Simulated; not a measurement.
Input

```
crystal:
  lattice:
    - [-5.4087942841, -3.1227688359, 5.7703877395]
    - [5.4087942841, -3.1227688359, 5.7703877395]
    - [0.0, 6.2455376718, 5.7703877395]
  atoms:
    - { symbol: Ni, position: [0.3319141952, 0.3334234932, 0.3342812208], spin: 3.0 }
    - { symbol: Hf, position: [0.3297544423, -0.0022785877, 0.6574664919] }
    - { symbol: Hf, position: [1.0083136015, 0.6698043859, 0.3360054211] }
    - { symbol: Hf, position: [0.6549805443, -0.0024057898, 0.3323874366] }
    - { symbol: Hf, position: [1.0041514334, 0.3336276762, 0.6614979855] }
    - { symbol: Hf, position: [0.3333970094, 0.6699701483, 0.0108187907] }
    - { symbol: Hf, position: [1.0003057146, 0.0053469607, 0.002859752] }
    - { symbol: Hf, position: [0.6629340375, 0.6620870908, 0.665532172] }
    - { symbol: Hf, position: [0.6587157974, 0.3337125352, 0.0071832401] }
    - { symbol: S, position: [0.6982544163, 0.6892664633, 0.3596678477] }
    - { symbol: S, position: [0.6928820529, 0.3582950723, 0.6955771936] }
    - { symbol: S, position: [0.3556647879, 0.0247599575, 0.3581991849] }
    - { symbol: S, position: [0.0489457487, 0.3606299005, 0.3575128446] }
    - { symbol: S, position: [0.3570622984, 0.689274161, 0.700857117] }
    - { symbol: S, position: [0.6934062442, 0.0276320596, 0.0251841179] }
    - { symbol: S, position: [0.3548827985, 0.3606619929, 0.0514368008] }
    - { symbol: S, position: [0.0224819336, 0.0274870077, 0.6961052972] }
    - { symbol: S, position: [0.0279223385, 0.6973375083, 0.0305145144] }
    - { symbol: S, position: [0.614911562, 0.3067434265, 0.311042437] }
    - { symbol: S, position: [0.6351930815, 0.9701511897, 0.6378618007] }
    - { symbol: S, position: [0.3075805444, 0.6426636024, 0.3101136091] }
    - { symbol: S, position: [0.9650536895, 0.9781325924, 0.3086866195] }
    - { symbol: S, position: [0.3083349466, 0.3067498347, 0.6170480973] }
    - { symbol: S, position: [0.6406765137, 0.6398552482, 0.972370663] }
    - { symbol: S, position: [0.3060857933, 0.978267726, 0.9675914429] }
    - { symbol: S, position: [0.9696822267, 0.6397874499, 0.6433101536] }
    - { symbol: S, position: [0.9703715109, 0.3091263121, 0.972819547] }
  host:
    lattice:
      - [3.6058628561, 0.0, 0.0]
      - [-1.802931428, 3.1227688359, 0.0]
      - [0.0, 0.0, 5.7703877395]
    atoms:
      - { symbol: Hf, position: [0.0, 0.0, 0.0] }
      - { symbol: S, position: [0.6666666667, 0.3333333333, 0.7476059871] }
      - { symbol: S, position: [0.3333333333, 0.6666666667, 0.2523940129] }
total_charge: -1
basis:
  ecutwfc: 420
  xc_grid: 2
kpoints:
  mp_grid: { grid: [2, 2, 2], shift: [0.5, 0.5, 0.5] }
hamiltonian:
  xc: pbe
  dispersion: d3bj
scf:
  occupations: { method: gaussian, width: 0.01 }
output:
  forces: true
  stress: false
  eigenvalues: true
  populations: true
  charged_corrections:
    defect_position: [0.33333333, 0.33333333, 0.33333333]
    epsilon: [[42.1484, 0.0, 0.0], [0.0, 42.1484, 0.0], [0.0, 0.0, 6.4742]]
  write_density: true
  write_potential: true
  elf: true
  volumetric_format: npy
magnetization:
  spin_polarized: true
relax:
  adjacent_minimum: "off"
  f_tol: 0.025
  max_steps: 45
```

Launched as:

```sh
dft run input.yaml --threads 4 --pin off --max-ram 10240MiB --backend cpu --events-out ev --progress --plain --runs-dir out
```

The fields are those of the run's last geometry, not of the input's.

Spin-polarised.

The calculation used DFT PBE+D3(BJ), scalar-relativistic, plane waves, PAW.

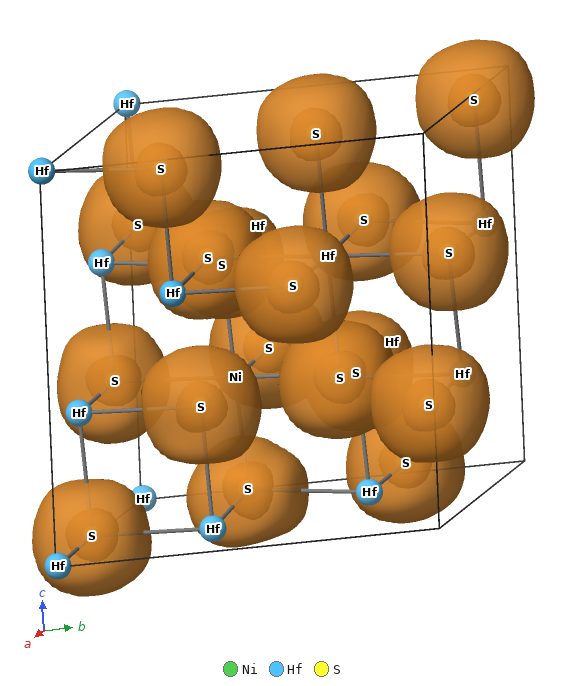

Hf₈NiS₁₈ (cell charge −1, with a compensating background) (cell with a defect). Isosurface of the electron localisation function at 0.7 (orange), seen slightly off an axis. Core shells and regions of very low density are left out. Sticks mark near contacts.

In a PAW calculation such maps are meaningful between the atoms, not at the nuclei.

**Identify the bonds, lone pairs and shells in this picture.**

At this value the surface marks out 18 regions wrapped around S (the valence shell of each), counted in one cell of 27 atoms. Regions shared between cells count once. Profiles from the grid: Ni–S (2.34 Å): the ELF peaks at about 0.85 in the valence shell of S, 0.9 Å from its nucleus, and is about 0.55 at the midpoint. Hf–S (2.48 Å): the ELF peaks at about 0.85 in the valence shell of S, 0.9 Å from its nucleus, and is about 0.40 at the midpoint.

Cost: the PBE+D3(BJ) relaxation behind this (27 atoms in its input) took 2.4 min on 4 threads of Arm Neoverse V2, with a peak memory of 2.7 GiB. The machine was shared, and the program was a development build.
